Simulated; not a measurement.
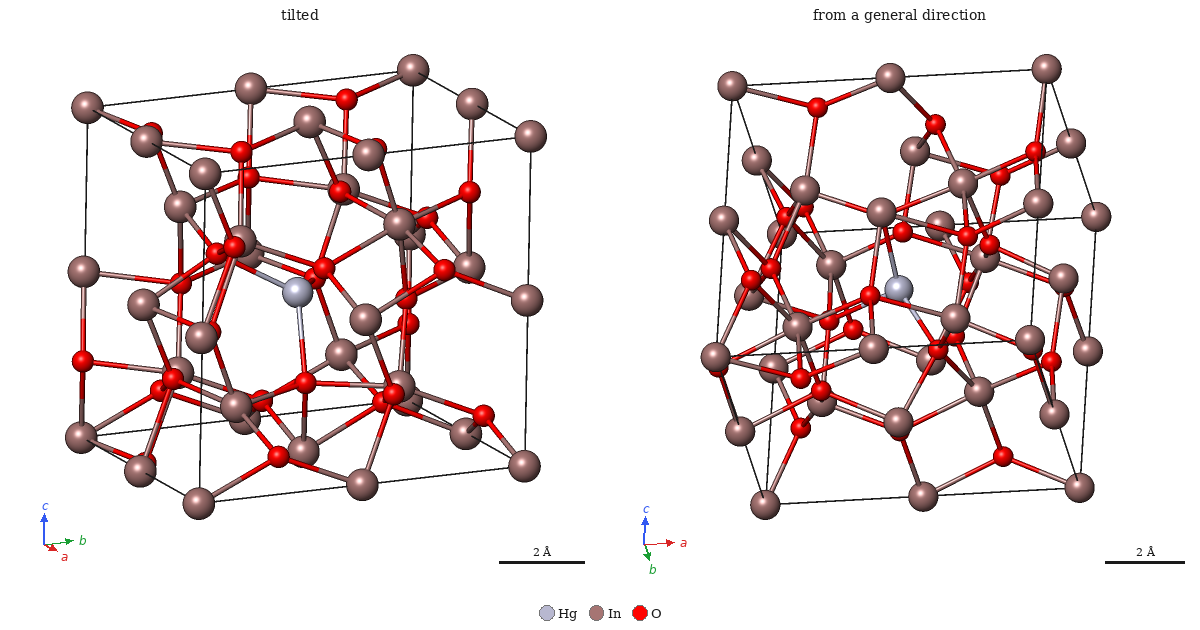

The crystal in a ball-and-stick representation, seen slightly off an axis and from a general direction. The parallelepiped is the supercell. The host is In2O3, in a cell of 40 sites, and the cell carries a charge of -1.

**What kind of defect was put in?**

Mercury on an indium site (a substitutional impurity). It is bonded to three O in a trigonal pyramidal arrangement at about 2.2 Å.

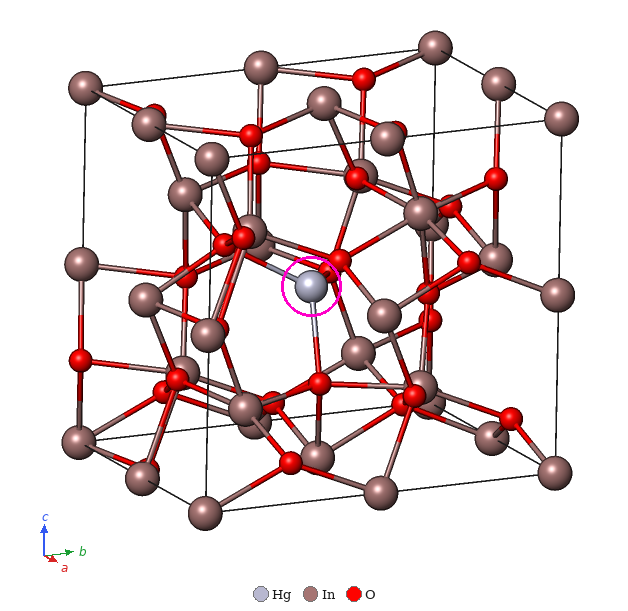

The same cell with a ring at the defect's site.

The atoms were relaxed in the host's cell with DFT PBE, scalar-relativistic, plane waves, PAW.

The PBE relaxation behind this (40 atoms in its input) took 40 s of wall time on 8 threads of Arm Neoverse V2, with a peak memory of 1.5 GiB. The machine was shared, and the program was a development build.
